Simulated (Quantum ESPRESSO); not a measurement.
## Band-structure run, with input and output: Cd2SeS (part 2 of 2)

Continued. System: Cd2SeS (4 atoms in the cell). Method: Kohn-Sham DFT of a periodic cell, PBEsol, GBRV 1.5 PBEsol, no spin polarisation (Quantum ESPRESSO 7.5); cutoff 612.26 eV, 7×7×4 k-mesh, fermi-dirac of 0.05 eV. The structure derives from a Materials Project entry.

What the program printed, continued
```
    -7.1927  -7.0752  -2.8840  -2.8408  -2.8353  -2.7631  -2.6788  -2.6433
    -2.6146  -2.5373  -2.3322  -2.3191   0.7264   0.8506   3.2122   3.2666
     3.4893   3.6828   7.7034   7.7453   9.5146   9.7567  11.7643  12.3679
    12.4694  12.6548

          k = 0.1407 0.2437 0.0000 (  3853 PWs)   bands (ev):

    -7.4005  -7.0977  -2.9300  -2.9091  -2.8550  -2.7991  -2.7634  -2.6754
    -2.6490  -2.5954  -2.5421  -2.2145   0.8088   2.3974   2.6718   3.2694
     4.1652   4.2615   7.2027   8.5125   9.8406  10.4096  11.2124  11.4006
    12.2379  12.6393

          k = 0.1407 0.2437 0.1510 (  3859 PWs)   bands (ev):

    -7.3636  -7.1302  -2.9223  -2.9023  -2.8489  -2.8080  -2.7636  -2.6688
    -2.6355  -2.6046  -2.5466  -2.3425   1.1003   2.2440   2.8068   3.3174
     4.0347   4.1379   7.4503   8.5243   9.8572  10.0446  10.9663  11.2727
    12.0906  12.5318

          k = 0.1407 0.2437-0.3020 (  3868 PWs)   bands (ev):

    -7.3095  -7.1799  -2.9119  -2.8945  -2.8392  -2.8215  -2.7432  -2.6959
    -2.6235  -2.5785  -2.5341  -2.5009   1.6592   1.7178   3.3616   3.4394
     3.5553   3.9242   8.0845   8.2941   9.5348   9.7731  11.0004  11.2314
    11.9652  12.1652

          k = 0.1407 0.4062 0.0000 (  3833 PWs)   bands (ev):

    -7.2631  -7.0552  -2.9014  -2.8734  -2.7756  -2.7479  -2.6932  -2.6370
    -2.6289  -2.5683  -2.4907  -2.1511   0.8664   1.6065   2.2061   2.6904
     3.6948   3.8177   8.0302   8.8325   9.6133  10.3544  11.0237  12.0977
    12.3143  13.0543

          k = 0.1407 0.4062 0.1510 (  3850 PWs)   bands (ev):

    -7.2409  -7.0711  -2.8867  -2.8663  -2.8087  -2.7576  -2.6876  -2.6525
    -2.6193  -2.5629  -2.4633  -2.2274   0.8693   1.4160   2.5613   2.8311
     3.6260   3.8204   7.9119   8.7159   9.6938  10.2426  11.0263  11.4533
    12.3420  13.0733

          k = 0.1407 0.4062-0.3020 (  3866 PWs)   bands (ev):

    -7.2126  -7.0929  -2.8757  -2.8545  -2.8213  -2.7783  -2.6940  -2.6692
    -2.6086  -2.5600  -2.3738  -2.3601   0.9983   1.1186   2.9463   3.2211
     3.4661   3.5894   8.1640   8.2552   9.6633  10.0072  11.1302  11.4838
    12.3254  12.5004

          k = 0.1407 0.5687 0.0000 (  3856 PWs)   bands (ev):

    -7.1935  -7.0444  -2.8947  -2.8601  -2.7415  -2.7291  -2.6897  -2.6426
    -2.6170  -2.5391  -2.3054  -2.1930   0.7617   1.2286   2.1662   2.6290
     3.3363   3.6259   8.2959   8.7802   9.3793  10.5964  11.1295  12.1930
    12.8616  13.7180

          k = 0.1407 0.5687 0.1510 (  3864 PWs)   bands (ev):

    -7.1820  -7.0488  -2.8755  -2.8624  -2.7822  -2.7399  -2.6828  -2.6339
    -2.6192  -2.5459  -2.2910  -2.2115   0.6700   1.0176   2.4298   2.9132
     3.4006   3.6146   7.9637   8.6919   9.8069  10.0253  10.9114  12.0829
    12.7127  13.5276

          k = 0.1407 0.5687-0.3020 (  3852 PWs)   bands (ev):

    -7.1692  -7.0544  -2.8663  -2.8395  -2.8213  -2.7623  -2.6682  -2.6447
    -2.6163  -2.5507  -2.2588  -2.2484   0.6604   0.7875   2.7460   3.0535
     3.4653   3.6529   8.0496   8.0904   9.7177  10.0410  11.2184  11.5449
    12.7130  13.1151

          k = 0.2814 0.4875 0.0000 (  3853 PWs)   bands (ev):

    -7.1759  -7.0436  -2.9065  -2.8209  -2.7600  -2.7295  -2.6727  -2.6357
    -2.6146  -2.5648  -2.2935  -2.1470   0.9306   1.2242   1.9485   2.5987
     3.2079   3.2770   8.8281   9.1391   9.4593  10.9288  11.4734  11.9586
    12.1573  13.2164

          k = 0.2814 0.4875 0.1510 (  3848 PWs)   bands (ev):

    -7.1678  -7.0444  -2.8813  -2.8344  -2.7837  -2.7417  -2.6659  -2.6472
    -2.6098  -2.5731  -2.2711  -2.1677   0.8112   1.0472   2.0893   2.9681
     3.0519   3.5236   8.5626   9.0033   9.6606  10.5335  10.9722  11.4896
    12.8010  13.2477

          k = 0.2814 0.4875-0.3020 (  3840 PWs)   bands (ev):

    -7.1593  -7.0456  -2.8489  -2.8401  -2.8056  -2.7682  -2.6657  -2.6572
    -2.6067  -2.5774  -2.2215  -2.2161   0.7455   0.8744   2.3683   2.6773
     3.4723   3.7020   8.4137   8.4754  10.0970  10.3684  10.7993  11.1597
    12.7227  12.9444

          k = 0.0000-0.1625 0.1510 (  3868 PWs)   bands (ev):

    -7.4566  -7.1822  -2.9537  -2.9491  -2.8909  -2.8481  -2.8412  -2.6647
    -2.6447  -2.5829  -2.5556  -2.4297   1.0732   2.9489   3.4291   3.7315
     4.2378   4.4959   6.8426   7.7905  10.0203  10.5172  11.0694  11.1044
    11.8326  11.8914

          k = 0.0000-0.3250 0.1510 (  3867 PWs)   bands (ev):

    -7.3265  -7.1111  -2.9157  -2.8952  -2.8093  -2.7910  -2.7392  -2.6877
    -2.6308  -2.5719  -2.5477  -2.3120   1.0394   1.9125   2.6258   3.3292
     3.9550   4.1482   7.3832   8.3886   9.7296  10.0127  11.5649  11.6568
    12.0123  12.8150

          k = 0.0000-0.4875 0.1510 (  3861 PWs)   bands (ev):

    -7.2143  -7.0603  -2.8944  -2.8637  -2.7828  -2.7450  -2.7059  -2.6379
    -2.6105  -2.5328  -2.4020  -2.2271   0.6633   1.1321   2.5769   3.0363
     3.6716   3.8911   7.4858   8.1977   9.7538   9.9412  11.6468  11.8552
    12.4475  13.7032

          k =-0.1407-0.4062 0.1510 (  3850 PWs)   bands (ev):

    -7.2409  -7.0711  -2.8889  -2.8732  -2.7836  -2.7637  -2.6992  -2.6571
    -2.6111  -2.5642  -2.4655  -2.2257   0.8671   1.4159   2.5685   2.8438
     3.5729   3.8549   7.8552   8.8431   9.7387  10.0387  11.0390  11.6016
    12.3196  13.1007

     the Fermi energy is     5.0444 ev

!    total energy              =    -296.45229665 Ry
     estimated scf accuracy    <          3.2E-10 Ry
     smearing contrib. (-TS)   =      -0.00000433 Ry
     internal energy E=F+TS    =    -296.45229232 Ry

     The total energy is F=E-TS. E is the sum of the following terms:
     one-electron contribution =     -85.56557789 Ry
     hartree contribution      =      68.44887577 Ry
     xc contribution           =    -115.78386296 Ry
     ewald contribution        =    -163.55172724 Ry

     convergence has been achieved in  10 iterations

     negative rho (up, down):  4.250E-02 0.000E+00

     Forces acting on atoms (cartesian axes, Ry/au):

     atom    1 type  1   force =     0.00000000    0.00000000    0.00097396
     atom    2 type  1   force =     0.00000000    0.00000000   -0.00113999
     atom    3 type  2   force =     0.00000000    0.00000000    0.00004129
     atom    4 type  3   force =     0.00000000    0.00000000    0.00012474

     Total force =     0.001505     Total SCF correction =     0.000112

     Computing stress (Cartesian axis) and pressure

     negative rho (up, down):  4.250E-02 0.000E+00
          total   stress  (Ry/bohr**3)                   (kbar)     P=      -27.46
  -0.00018664  -0.00000000   0.00000000          -27.46       -0.00        0.00
  -0.00000000  -0.00018664  -0.00000000           -0.00      -27.46       -0.00
   0.00000000   0.00000000  -0.00018677            0.00        0.00      -27.47

=------------------------------------------------------------------------------=
   JOB DONE.
=------------------------------------------------------------------------------=
```

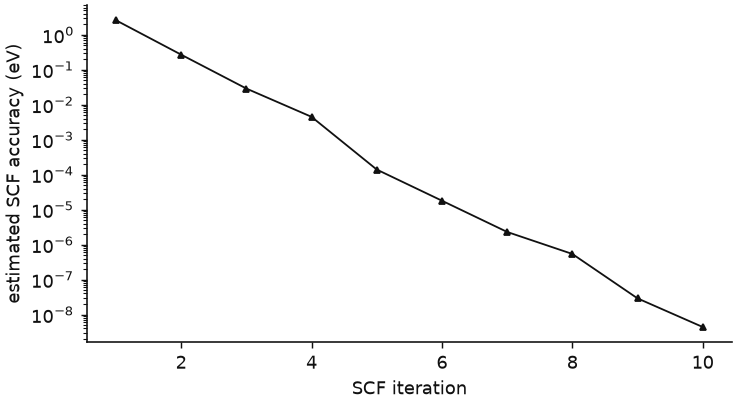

Fig. 1: Convergence of the self-consistent field: estimated SCF accuracy against the iteration. The field takes 10 iterations in all.

The run was set up as follows.

Input
```
&CONTROL
  calculation = 'scf'
  prefix = 'pwscf'
  outdir = './tmp'
  pseudo_dir = './pseudo'
  tprnfor = .true.
  tstress = .true.
  disk_io = 'low'
/
&SYSTEM
  ibrav = 0
  celldm(1) = 8
  nat = 4
  ntyp = 3
  ecutwfc = 45
  ecutrho = 360
  nbnd = 26
  occupations = 'smearing'
  smearing = 'fd'
  degauss = 0.00367493
/
&ELECTRONS
  conv_thr = 8d-10
  electron_maxstep = 120
  mixing_beta = 0.5
/
ATOMIC_SPECIES
Cd   112.4140 cd_pbesol_v1.uspp.F.UPF
Se    78.9710 se_pbesol_v1.uspp.F.UPF
S     32.0600 s_pbesol_v1.4.uspp.F.UPF
CELL_PARAMETERS alat
  1.0151732536267   0.0000000000000   0.0000000000000
 -0.5075866268252   0.8791658268997   0.0000000000000
  0.0000000000000   0.0000000000000   1.6553700857936
ATOMIC_POSITIONS crystal
Cd     0.3333333333    0.6666666667    0.0096440000
Cd     0.0000000000    0.0000000000    0.4902270000
Se     0.3333333333    0.6666666667    0.6257460000
S      0.0000000000    0.0000000000    0.1223820000
K_POINTS automatic
7 7 4 0 0 0
```

File bands.in
```
&CONTROL
  calculation = 'bands'
  prefix = 'pwscf'
  outdir = './tmp'
  pseudo_dir = './pseudo'
  disk_io = 'low'
  verbosity = 'high'
/
&SYSTEM
  ibrav = 0
  celldm(1) = 8
  nat = 4
  ntyp = 3
  ecutwfc = 45
  ecutrho = 360
  nbnd = 26
  occupations = 'smearing'
  smearing = 'fd'
  degauss = 0.00367493
/
&ELECTRONS
  conv_thr = 1d-08
  electron_maxstep = 120
  mixing_beta = 0.5
  diago_full_acc = .true.
  startingwfc = 'random'
/
ATOMIC_SPECIES
Cd   112.4140 cd_pbesol_v1.uspp.F.UPF
Se    78.9710 se_pbesol_v1.uspp.F.UPF
S     32.0600 s_pbesol_v1.4.uspp.F.UPF
CELL_PARAMETERS alat
  1.0151732536267   0.0000000000000   0.0000000000000
 -0.5075866268252   0.8791658268997   0.0000000000000
  0.0000000000000   0.0000000000000   1.6553700857936
ATOMIC_POSITIONS crystal
Cd     0.3333333333    0.6666666667    0.0096440000
Cd     0.0000000000    0.0000000000    0.4902270000
Se     0.3333333333    0.6666666667    0.6257460000
S      0.0000000000    0.0000000000    0.1223820000
K_POINTS crystal
60
 0.0000000000  0.0000000000  0.0000000000 1
 0.0625000000  0.0000000000  0.0000000000 1
 0.1250000000  0.0000000000  0.0000000000 1
 0.1875000000  0.0000000000  0.0000000000 1
 0.2500000000  0.0000000000  0.0000000000 1
 0.3125000000  0.0000000000  0.0000000000 1
 0.3750000000  0.0000000000  0.0000000000 1
 0.4375000000  0.0000000000  0.0000000000 1
 0.5000000000  0.0000000000  0.0000000000 1
 0.4583333333  0.0833333333  0.0000000000 1
 0.4166666667  0.1666666667  0.0000000000 1
 0.3750000000  0.2500000000  0.0000000000 1
 0.3333333333  0.3333333333  0.0000000000 1
 0.2962962963  0.2962962963  0.0000000000 1
 0.2592592593  0.2592592593  0.0000000000 1
 0.2222222222  0.2222222222  0.0000000000 1
 0.1851851852  0.1851851852  0.0000000000 1
 0.1481481481  0.1481481481  0.0000000000 1
 0.1111111111  0.1111111111  0.0000000000 1
 0.0740740741  0.0740740741  0.0000000000 1
 0.0370370370  0.0370370370  0.0000000000 1
 0.0000000000  0.0000000000  0.0000000000 1
 0.0000000000  0.0000000000  0.1250000000 1
 0.0000000000  0.0000000000  0.2500000000 1
 0.0000000000  0.0000000000  0.3750000000 1
 0.0000000000  0.0000000000  0.5000000000 1
 0.0625000000  0.0000000000  0.5000000000 1
 0.1250000000  0.0000000000  0.5000000000 1
 0.1875000000  0.0000000000  0.5000000000 1
 0.2500000000  0.0000000000  0.5000000000 1
 0.3125000000  0.0000000000  0.5000000000 1
 0.3750000000  0.0000000000  0.5000000000 1
 0.4375000000  0.0000000000  0.5000000000 1
 0.5000000000  0.0000000000  0.5000000000 1
 0.4666666667  0.0666666667  0.5000000000 1
 0.4333333333  0.1333333333  0.5000000000 1
 0.4000000000  0.2000000000  0.5000000000 1
 0.3666666667  0.2666666667  0.5000000000 1
 0.3333333333  0.3333333333  0.5000000000 1
 0.3000000000  0.3000000000  0.5000000000 1
 0.2666666667  0.2666666667  0.5000000000 1
 0.2333333333  0.2333333333  0.5000000000 1
 0.2000000000  0.2000000000  0.5000000000 1
 0.1666666667  0.1666666667  0.5000000000 1
 0.1333333333  0.1333333333  0.5000000000 1
 0.1000000000  0.1000000000  0.5000000000 1
 0.0666666667  0.0666666667  0.5000000000 1
 0.0333333333  0.0333333333  0.5000000000 1
 0.0000000000  0.0000000000  0.5000000000 1
 0.5000000000  0.0000000000  0.5000000000 1
 0.5000000000  0.0000000000  0.4000000000 1
 0.5000000000  0.0000000000  0.3000000000 1
 0.5000000000  0.0000000000  0.2000000000 1
 0.5000000000  0.0000000000  0.1000000000 1
 0.5000000000  0.0000000000  0.0000000000 1
 0.3333333333  0.3333333333  0.0000000000 1
 0.3333333333  0.3333333333  0.1250000000 1
 0.3333333333  0.3333333333  0.2500000000 1
 0.3333333333  0.3333333333  0.3750000000 1
 0.3333333333  0.3333333333  0.5000000000 1
```

Command:
```bash
OMP_NUM_THREADS=1 mpirun -n 2 pw.x -nk 2 -in pw.in > pw.out
OMP_NUM_THREADS=1 mpirun -n 2 pw.x -nk 2 -in bands.in > bands.out
```

Results in brief

| quantity | value |
| --- | --- |
| outcome | converged |
| space group (tolerance 0.01 Å) | P3m1 (156) |
| electrons treated | 36 |
| free energy | −4033.4390 eV |
| Fermi energy | 5.044 eV |
| gap on the k-point mesh | 0.54 eV |
| gap on the band path | 0.54 eV |
| pressure | −2.75 GPa |
| largest force (length of the vector) | 0.029 eV/Å |
| hardware | 2 threads of Arm Neoverse V1, 24 GiB of memory available, shared host |
| wall time | 2.8 min (CPU time 5.7 min) |
| peak memory | 0.48 GiB |

Notes

Notes on the run: negative rho.
